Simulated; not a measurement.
**HfTe$_{2}$: single-point calculation**

- system: HfTe$_{2}$ (3 atoms in the cell)
- method: DFT, PBE, dispersion d3bj, plane waves, PAW, no spin polarisation

The structure derives from a Materials Project entry.

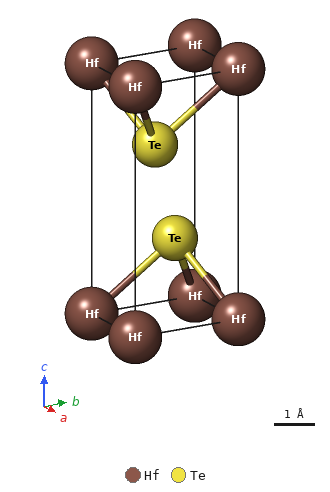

*The structure (ball-and-stick view of the cell of the calculation, seen slightly off an axis).*

## The input
```yaml
crystal:
  lattice:
    - [3.7724495287, 0.0, 0.0]
    - [-1.8862247643, 3.2670371263, 0.0]
    - [0.0, 0.0, 6.3514960415]
  atoms:
    - { symbol: Hf, position: [0.0, 0.0, 0.0] }
    - { symbol: Te, position: [0.3333333333, 0.6666666667, 0.2857006136] }
    - { symbol: Te, position: [0.6666666667, 0.3333333333, 0.7142993864] }
basis:
  ecutwfc: 420
kpoints:
  mp_grid: { grid: [10, 10, 5] }
hamiltonian:
  xc: pbe
  dispersion: d3bj
scf:
  occupations: { method: gaussian, width: 0.1 }
output:
  forces: true
  eigenvalues: true
  stress: true
```

Run on 1 thread of Arm Neoverse V2, 24 GiB of memory available, shared host.

Launched with:
```bash
dft run input.yaml --threads 1 --pin off --max-ram 2560MiB --backend cpu --events-out ev --progress --plain --runs-dir out
```

## Output
```
Engine: dft, aarch64-unknown-linux-gnu
Pseudopotentials: kind: paw
Pseudopotential: Hf, paw, valence charge 26, recommended cutoff 420 eV (normal), Hf.paw
Pseudopotential: Te, paw, valence charge 16, recommended cutoff 420 eV (normal), Te.paw
Functional definition: PBE
  parameter kappa = 0.804
  parameter beta = 0.06672455060314922
  exchange = pbe_x(kappa = kappa, mu = beta*pi^2/3)
  correlation = pbe_c(beta = beta)
Crystal: 3 atoms, lattice volume = 78.280 Å³
Basis set: ecut = 420 eV, 1533 PW (Γ), exchange–correlation on 54×54×90 points (8 copies of the dense FFT grid, shifted against one another)
Bands: 35, of which v1, the nominal top of the filled ones, is band 29 counted from 1 (28 counted from 0)
Symmetry: 12 space group operations
Space group: P-3m1 (ITA 164), of the structure as read, at distance tolerance 4.3e-5 Å
k-points: 58 of 500
Non-local potential: Hf, projectors of the file, l = 0: 3, l = 1: 2, l = 2: 2, l = 3: 3
Non-local potential: Te, projectors of the file, l = 0: 2, l = 1: 2, l = 2: 2, l = 3: 2
PAW form: soft (Blöchl's): semilocal exchange-correlation on the pseudo side does not see the compensation charge
PAW one-centre angular grid: Hf, 590 points (default); XC on 64 Gauss nodes
PAW one-centre angular grid: Te, 590 points (default); XC on 64 Gauss nodes
Initial density: superposition of atomic densities (neutral atoms: chi_scale 0, normalization atom), corrected by the library's trained network
Initial wavefunctions: pseudopotential atomic-orbital guess
Functional: x = pbe(κ = 0.804, μ = 0.2195149727645171), c = pbe(β = 0.06672455060314922)
SCF iter   1: F=—  HF=-29684.968627 eV  |F-HF|=—  |Δ(HF+E_count)|=         —  Δρ=1.58e-3  dr2=3.38e-3  ethr=1.77e-3  ⟨swp⟩=5.8  Hψ=7787  notcnv=0  defer=2
preconditioner: auto → LDOS  [metal: Δε(μ)=0.015 eV  Ē_g=11.700 eV  σ=0.100 eV  W_gap=0.08  n_scr=22 (ndim 8)  ℏωp=23.0 eV  f_vac=0.013  D(μ)=0.85/eV (n_scr^D=2)  β→1.0]
SCF iter   2: F=—  HF=-29684.968767 eV  |F-HF|=—  |Δ(HF+E_count)|=   1.40e-4  Δρ=9.86e-4  dr2=3.09e-3  ethr=5.83e-6  ⟨swp⟩=2.1  Hψ=4125  notcnv=0  defer=3
SCF iter   3: F=—  HF=-29684.968165 eV  |F-HF|=—  |Δ(HF+E_count)|=   6.02e-4  Δρ=3.42e-4  dr2=2.70e-4  ethr=5.33e-6  ⟨swp⟩=2.0  Hψ=3582  notcnv=0  defer=3
SCF iter   4: F=—  HF=-29684.968124 eV  |F-HF|=—  |Δ(HF+E_count)|=   4.10e-5  Δρ=6.43e-5  dr2=4.35e-6  ethr=4.66e-7  ⟨swp⟩=2.8  Hψ=3516  notcnv=0  defer=3
SCF iter   5: F=—  HF=-29684.968128 eV  |F-HF|=—  |Δ(HF+E_count)|=   4.17e-6  Δρ=1.45e-5  dr2=3.93e-7  ethr=7.51e-9  ⟨swp⟩=2.0  Hψ=3581  notcnv=0  defer=3
SCF iter   6: F=-29684.968128 eV  HF=-29684.968128 eV  |F-HF|=9.42e-10  |Δ(HF+E_count)|=   2.25e-8  Δρ=4.90e-6  dr2=1.53e-8  ethr=1.72e-10  ⟨swp⟩=9.1  Hψ=9060  notcnv=0
SCF 1 converged in 6 iterations: F = -29684.968128 eV  dr2 = 1.53e-8
  greatest PAW one-centre occupation: 0.998 electrons in one spin orbital (limit 2), on the Hf atom at site 0 (counted from 0), in its partial waves of l = 3
SCF converged after 6 iterations
Free energy (F): -29684.968128 eV
Harris-Foulkes:  -29684.968128 eV  (|F-HF|=9.42e-10)
Internal energy: -29684.963808 eV  (E = F + TS)
E sigma→0 (E₀):  -29684.965968 eV
Entropy (-TS):   -0.004320 eV (-1.440 meV/atom)
Fermi energy:    13.755438 eV
--- Per-component energies (eV) ---
  E_band       = -498.549586
  E_kinetic    = 787.689078
  E_local      = -8777.504461  (includes V_loc(G=0)·N_el)
  E_nonlocal   = -1864.182136
  E_hartree    = 4584.303660
  E_xc         = -550.368261
  E_vxc        = -477.021385  (∫ρ·V_xc dr)
  E_paw        = -16252.241259  (= ΣΔE_a)
  E_vpaw       = 663.857541  (= ΣTr[D̂ρ^β])
  E_aug_tail   = -0.000348  (compensation charges beyond the density's cutoff)
  E_ewald      = -7611.150263
  E_disp       = -1.509817  (pairwise vdW)
  E_smearing   = -0.004320  (= −TS)
  E_closure    = -0.000000  (closes the sum)
  Σ components = -29684.968128   (vs F -29684.968128, Δ=0.00e0)
--- Forces (eV/Å), atoms counted from 1 ---
  atom   1  Hf     0.00000000     0.00000000     0.00000000
  atom   2  Te    -0.00000000    -0.00000000     0.00289275
  atom   3  Te     0.00000000     0.00000000    -0.00289275
  max |Σ_I F_I| component: 1.16e-18 eV/Å
--- Stress (GPa, compression-positive) ---
        4.049667       0.000000      -0.000000
        0.000000       4.049667      -0.000000
       -0.000000      -0.000000       4.048683
  P = ⅓ Tr σ = 4.0493 GPa (40.493 kbar)
--- Band table (eV; the first three rows and the last of 58) ---
  k-point 0: bands = ["-48.6928", "-22.8612", "-22.8612", "-22.8526", "-22.8526", "-22.8440", "-22.8433", "-22.8369", "-22.8369", "-22.8341", "-22.8341", "-17.3681", "-17.3335", "-17.3335", "0.7667", "1.3008", "1.3359", "1.3376", "1.3454", "1.3454", "1.3553", "1.3553", "2.8701", "7.6114", "11.8384", "11.8384", "14.2984", "14.4567", "14.6520", "14.6520", "14.9315", "14.9315", "17.4960", "17.4960", "18.3301"]
  k-point 1: bands = ["-48.6928", "-22.8627", "-22.8627", "-22.8511", "-22.8511", "-22.8441", "-22.8432", "-22.8371", "-22.8371", "-22.8339", "-22.8339", "-17.3682", "-17.3335", "-17.3335", "0.8991", "1.3040", "1.3370", "1.3376", "1.3454", "1.3454", "1.3553", "1.3553", "2.5587", "8.1494", "11.8927", "11.8927", "12.9054", "14.4286", "14.4286", "14.9140", "14.9140", "15.1537", "17.8428", "17.8428", "18.5100"]
  k-point 2: bands = ["-48.6928", "-22.8645", "-22.8645", "-22.8492", "-22.8492", "-22.8442", "-22.8431", "-22.8374", "-22.8374", "-22.8337", "-22.8337", "-17.3683", "-17.3335", "-17.3335", "1.2076", "1.3264", "1.3376", "1.3454", "1.3454", "1.3554", "1.3554", "1.3972", "1.9286", "9.4377", "11.1725", "11.9928", "11.9928", "14.1088", "14.1088", "14.8831", "14.8831", "15.3944", "18.4337", "18.4337", "18.9406"]
  k-point 57: bands = ["-48.6890", "-22.8680", "-22.8605", "-22.8596", "-22.8489", "-22.8371", "-22.8369", "-22.8339", "-22.8320", "-22.8309", "-22.8299", "-17.4302", "-17.4058", "-17.3271", "1.3206", "1.3275", "1.3301", "1.3376", "1.3485", "1.3500", "1.3568", "2.9477", "3.1655", "8.9812", "9.2301", "9.8315", "10.4296", "11.5987", "11.8398", "15.2748", "15.4051", "16.2818", "18.2780", "19.0609", "19.7545"]
```

## Results in brief

- outcome: converged
- space group (tolerance 0.01 Å): P-3m1 (164)
- electrons treated: 58
- free energy: −29684.9681 eV
- Fermi energy: 13.755 eV
- gap on the k-point mesh: none (metallic)
- pressure: 4.05 GPa
- largest force (length of the vector): 0.003 eV/Å
- wall time: 6 s
- peak memory: 0.41 GiB

## Remarks

Settings chosen away from the usual ones: kpoints.mp_grid.grid set to [10, 10, 5] (from [12, 12, 6]). These settings are looser than, or depart from, a standard set-up, so the numbers are not reference values for this system. Spin–orbit coupling is left out, which matters for Hf.
